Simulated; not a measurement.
# A series of single points on MoTe₂

System: MoTe₂ (3 atoms in the cell).
Method: DFT r2SCAN, scalar-relativistic, plane waves, PAW, no spin polarisation.

The 9 runs differ only in the geometry, by a shift of atoms along one path in a fixed cell. The shift s is measured from run 5: Te2 moves along the Cartesian direction (0.00, −0.75, 0.66), and Te1 with it in fixed proportion. The structure derives from a Materials Project entry.

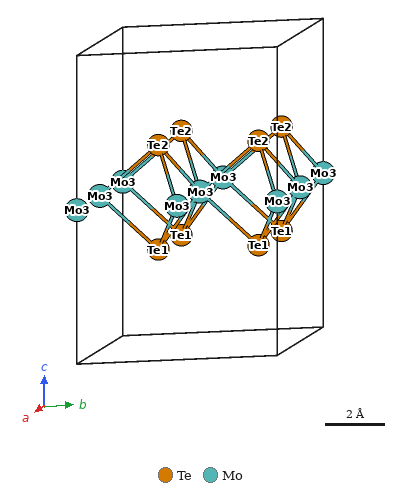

Figure 1. The structure of run 5 (ball-and-stick view of the 2 × 2 repeat of the cell, with the vacuum cut short, seen slightly off an axis; atoms are numbered from 1 in the order of the input).

**Input of run 5**
```yaml
crystal:
  lattice:
    - [3.560232814, 0.0, 0.0]
    - [-1.780116407, 3.0832520603, 0.0]
    - [0.0, 0.0, 17.52405782]
  atoms:
    - { symbol: Te, position: [0.3302759528, 0.6605519055, 0.8987923343] }
    - { symbol: Te, position: [0.3302759528, 0.6605519055, 0.1030814343] }
    - { symbol: Mo, position: [0.0, 0.0, 0.0] }
basis:
  ecutwfc: 500
kpoints:
  mp_grid: { grid: [12, 12, 2] }
hamiltonian:
  xc: r2scan
scf:
  occupations: { method: gaussian, width: 0.05 }
output:
  forces: true
  stress: true
  eigenvalues: true
```

Command:
```bash
dft run input.yaml --threads 1 --pin off --max-ram 2560MiB --backend cpu --events-out ev --progress --plain --runs-dir out
```

Run 3 differs from it as follows:
```diff
-    - { symbol: Te, position: [0.3302759528, 0.6605519055, 0.8987923343] }
-    - { symbol: Te, position: [0.3302759528, 0.6605519055, 0.1030814343] }
+    - { symbol: Te, position: [0.3394480945, 0.678896189, 0.8959816814] }
+    - { symbol: Te, position: [0.3394480945, 0.678896189, 0.1002707814] }
```

**Results, with one run withheld**

```tsv
run	shift s of Te2 (Å)	free energy per atom, from the lowest run given (meV)	pressure (GPa)	gap on the mesh (eV)	force along the path (eV/Å)
1	−0.1250	27.44	0.17	1.13	1.754
2	−0.1000	14.64	0.10	1.13	1.316
3	−0.0750	?	?	?	?
4	−0.0500	0.00	0.01	1.12	0.440
5	0.0000	0.01	0.01	1.12	−0.443
6	0.0250	5.55	0.04	1.13	−0.889
7	0.0500	14.84	0.10	1.13	−1.340
8	0.0625	20.89	0.14	1.13	−1.568
9	0.0750	27.90	0.18	1.13	−1.797
```

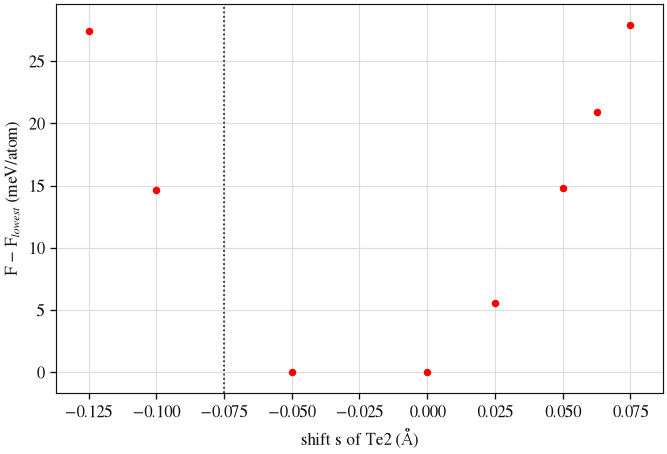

Figure 2. Free energy per atom of the runs given; the dotted line marks run 3.

Estimate the energy of run 3 from the others.

A cubic polynomial in the coordinate, fitted to the 8 runs given, misses them by at most 0.02 meV per atom. With x = s + 0.0078, it reads F = −0.97432 + 101.68 x + 2962.9 x² + 232.49 x³ (meV per atom). At run 3 it gives 5.50 meV per atom, and the run itself gives 5.50. The slope of the fit gives a force −dF/ds of 0.880 eV/Å along the path (summed over the atoms that move), and the printed forces give 0.879 eV/Å. The fit has its minimum at s = −0.0250 Å.

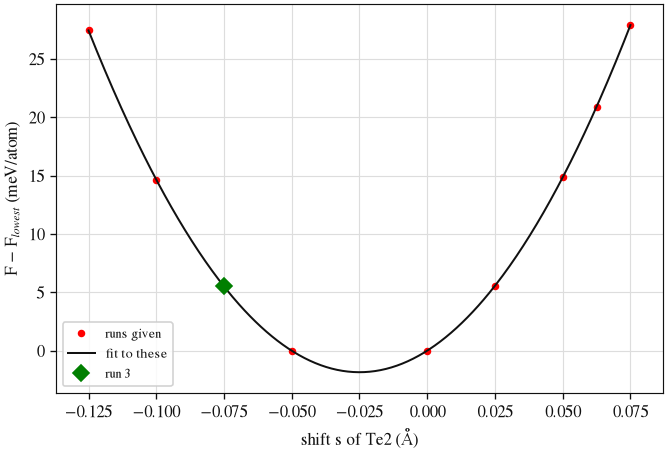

Figure 3. The fit and the withheld run.

**Output, shortened to warnings, some set-up lines, iterations and results (run 3)**
```
Basis set: ecut = 500 eV, 4959 PW (Γ), exchange–correlation on 108×108×512 points (64 copies of the dense FFT grid, shifted against one another)
Symmetry: 2 space group operations
k-points: 86 of 288 (time reversal used)
Initial density: superposition of atomic densities (neutral atoms: chi_scale 0, normalization atom), corrected by the library's trained network
[...]
SCF iter   1: F=—  HF=-18958.041236 eV  |F-HF|=—  |Δ(HF+E_count)|=         —  Δρ=5.11e-3  dr2=9.38e-2  dr2_τ=1.94e-2  ethr=1.77e-3  ⟨swp⟩=9.7  Hψ=12534  notcnv=0
SCF iter   2: F=—  HF=-18958.073230 eV  |F-HF|=—  |Δ(HF+E_count)|=   3.20e-2  Δρ=4.37e-3  dr2=9.16e-2  dr2_τ=9.80e-3  ethr=2.04e-4  ⟨swp⟩=3.0  Hψ=4439  notcnv=0  defer=86
SCF iter   3: F=—  HF=-18958.064442 eV  |F-HF|=—  |Δ(HF+E_count)|=   8.79e-3  Δρ=1.97e-3  dr2=2.76e-3  dr2_τ=1.98e-4  ethr=1.99e-4  ⟨swp⟩=2.0  Hψ=2862  notcnv=0
SCF iter   4: F=—  HF=-18958.069234 eV  |F-HF|=—  |Δ(HF+E_count)|=   4.79e-3  Δρ=3.56e-4  dr2=1.86e-3  dr2_τ=2.53e-5  ethr=6.01e-6  ⟨swp⟩=3.5  Hψ=4970  notcnv=0
SCF iter   5: F=—  HF=-18958.069067 eV  |F-HF|=—  |Δ(HF+E_count)|=   1.67e-4  Δρ=1.54e-4  dr2=1.06e-4  dr2_τ=4.82e-6  ethr=4.05e-6  ⟨swp⟩=2.0  Hψ=2640  notcnv=0
SCF iter   6: F=—  HF=-18958.069090 eV  |F-HF|=—  |Δ(HF+E_count)|=   2.27e-5  Δρ=5.68e-5  dr2=3.86e-6  dr2_τ=3.78e-7  ethr=2.32e-7  ⟨swp⟩=2.0  Hψ=2972  notcnv=0
SCF iter   7: F=—  HF=-18958.069181 eV  |F-HF|=—  |Δ(HF+E_count)|=   9.13e-5  Δρ=1.74e-5  dr2=5.04e-7  dr2_τ=2.25e-8  ethr=8.40e-9  ⟨swp⟩=2.2  Hψ=3715  notcnv=0
SCF iter   8: F=-18958.069183 eV  HF=-18958.069183 eV  |F-HF|=1.20e-7  |Δ(HF+E_count)|=   2.51e-6  Δρ=3.67e-6  dr2=4.81e-8  dr2_τ=2.36e-9  ethr=2.17e-10  ⟨swp⟩=8.1  Hψ=10918  …
SCF 1 converged in 8 iterations: F = -18958.069183 eV  dr2 = 4.81e-8
SCF converged after 8 iterations
Free energy (F): -18958.069183 eV
Harris-Foulkes:  -18958.069183 eV  (|F-HF|=1.20e-7)
Internal energy: -18958.069183 eV  (E = F + TS)
E sigma→0 (E₀):  -18958.069183 eV
Fermi energy:    2.232850 eV
--- Per-component energies (eV) ---
  E_band       = -1092.908564
  E_kinetic    = 801.867531
  E_local      = -27253.529719  (includes V_loc(G=0)·N_el)
  E_nonlocal   = -476.804895
  E_hartree    = 13606.635112
  E_xc         = -408.750045
  E_vxc        = -479.477418  (∫ρ·V_xc dr)
  E_paw        = -12591.208973  (= ΣΔE_a)
  E_vpaw       = -928.955685  (= ΣTr[D̂ρ^β])
  E_aug_tail   = -0.000077  (compensation charges beyond the density's cutoff)
  E_vtau       = 30.747412  (kinetic-family band-sum trace: ∫τ·v_τ [+ j·A + Jᵃ·Aᵃ] dr)
  E_ewald      = 7363.373375
  E_core_change = 0.348507  (= ΣΔE_core)
  E_smearing   = -0.000000  (= −TS)
  E_closure    = 0.000000  (closes the sum)
  Σ components = -18958.069183   (vs F -18958.069183, Δ=0.00e0)
--- Forces (eV/Å), atoms counted from 1 ---
  atom   1  Te     0.00000000    -0.25061691     0.34025651
  atom   2  Te     0.00000000    -0.28707761     0.38036073
  atom   3  Mo     0.00000000     0.53770062    -0.72058144
  max |Σ_I F_I| component: 3.58e-5 eV/Å
--- Stress (GPa, compression-positive) ---
        0.250345       0.000000       0.000000
        0.000000      -0.158504      -0.039652
        0.000000      -0.039652       0.039939
  P = ⅓ Tr σ = 0.0439 GPa (0.439 kbar)
```

Time and hardware: 9 timed runs behind this (r2SCAN single point; inputs of 3 atoms) took 33 to 55 s of wall time each (median 38 s), on one thread of virtual AMD Turin (Zen 5). The hosts were shared, and the program was a development build.
